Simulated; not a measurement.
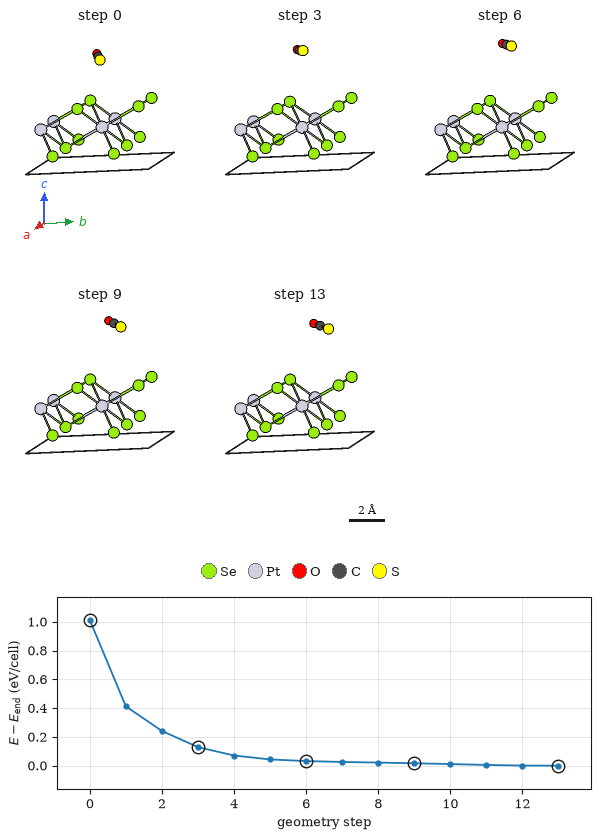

Frames of a constrained relaxation of a slab of composition Pt$_{4}$CSe$_{8}$SO (cut from the P-3m1 phase), marked on the history of the run. A ball-and-stick model of the cell of the calculation, outlined in the plane, without the vacuum (origin shifted), seen slightly off an axis.

Case: 1 COS a cell, flat, over a bridge Se-Se site. The slab is the (0 0 1) face of PtSe2 with COS on it. 4 atoms are held fixed.

Method: DFT PBE+D3(BJ), scalar-relativistic, plane waves, PAW.

Input
```yaml
crystal:
  lattice:
    - [7.5434048737, 0.0, 0.0]
    - [-3.7717024368, 6.5327802516, 0.0]
    - [0.0, 0.0, 20.5608116858]
  atoms:
    - { symbol: Se, position: [0.3333333333, 0.1666666667, 0.3890896975] }
    - { symbol: Se, position: [0.3333333333, 0.6666666667, 0.3890896975] }
    - { symbol: Se, position: [0.8333333333, 0.1666666667, 0.3890896975] }
    - { symbol: Se, position: [0.8333333333, 0.6666666667, 0.3890896975] }
    - { symbol: Pt, position: [0.0, 0.0, 0.4517119006] }
    - { symbol: Pt, position: [0.0, 0.5, 0.4517119006] }
    - { symbol: Pt, position: [0.5, 0.0, 0.4517119006] }
    - { symbol: Pt, position: [0.5, 0.5, 0.4517119006] }
    - { symbol: Se, position: [0.1666666667, 0.3333333333, 0.5143366051] }
    - { symbol: Se, position: [0.1666666667, 0.8333333333, 0.5143366051] }
    - { symbol: Se, position: [0.6666666667, 0.3333333333, 0.5143366051] }
    - { symbol: Se, position: [0.6666666667, 0.8333333333, 0.5143366051] }
    - { symbol: O, position: [0.4166666667, 0.8333333333, 0.6368998598] }
    - { symbol: C, position: [0.5999321635, 0.883450505, 0.6368998598] }
    - { symbol: S, position: [0.8385618587, 0.9487184692, 0.6368998598] }
basis:
  ecutwfc: 420
kpoints:
  mp_grid: { grid: [3, 3, 1] }
hamiltonian:
  xc: pbe
  dispersion: d3bj
scf:
  occupations: { method: gaussian, width: 0.1 }
output:
  forces: true
  eigenvalues: true
  write_density: true
  write_potential: true
  elf: true
  volumetric_format: npy
relax:
  adjacent_minimum: "off"
  f_tol: 0.04
  max_steps: 100
  constraints: [{ sites: [0, 1, 2, 3] }]
efield:
  axis: 3
  dipole_correction: true
  ramp_width: 0.04
```

Command:
```bash
dft run input.yaml --threads 4 --pin off --max-ram 10240MiB --backend cpu --events-out ev --progress --plain --runs-dir out
```

Q: What happens along the run?

A: After 13 geometry steps the energy has fallen by 1.012 eV per cell of the calculation. The largest force component goes from 5.1 to 0.031 eV/Å. The forces were under the threshold at step 6 (counted from 0), but the run went on from there. The atom that moves furthest is S15 (1.78 Å at 71° to the normal (+c side)). Largest moves by element: S 1.78 Å, C 1.40 Å, O 1.13 Å, Se 0.01 Å, Pt 0.01 Å. The cell doesn't change. Near-neighbour distances that change, for instance: Se12–S15 2.768 → 3.886 Å, Se12–C14 2.634 → 3.619 Å, O13–C14 1.238 → 1.168 Å, C14–S15 1.611 → 1.567 Å. From step 0 to 3: S15 moves most (0.58 Å), energy −0.883 eV per cell of the calculation. From step 3 to 6: S15 moves most (0.58 Å), energy −96.8 meV per cell of the calculation. From step 6 to 9: S15 moves most (0.56 Å), energy −15.5 meV per cell of the calculation. From step 9 to 13: S15 moves most (0.64 Å), energy −16.5 meV per cell of the calculation.

| step | E − E(0), meV/atom | largest force component, eV/Å |
| --- | --- | --- |
| 0 | 0.00 | 5.1239 |
| 1 | -40.02 | 1.7063 |
| 2 | -51.39 | 0.7906 |
| 3 | -58.89 | 0.4277 |
| 4 | -62.77 | 0.1575 |
| 5 | -64.59 | 0.0540 |
| 6 | -65.34 | 0.0179 |
| 7 | -65.75 | 0.0721 |
| 8 | -66.03 | 0.1795 |
| 9 | -66.37 | 0.2917 |
| 10 | -66.72 | 0.3073 |
| 11 | -67.12 | 0.2620 |
| 12 | -67.43 | 0.0966 |
| 13 | -67.47 | 0.0308 |

Limits of the set-up: the periodic images lie only 7.5 Å apart, so the values are limited by the cell's size.

Time and hardware: the PBE+D3(BJ) relaxation behind this (15 atoms in its input) took 5.2 min on 4 threads of Arm Neoverse V2, with a peak memory of 2.8 GiB. The host was shared, and the program was a development build.
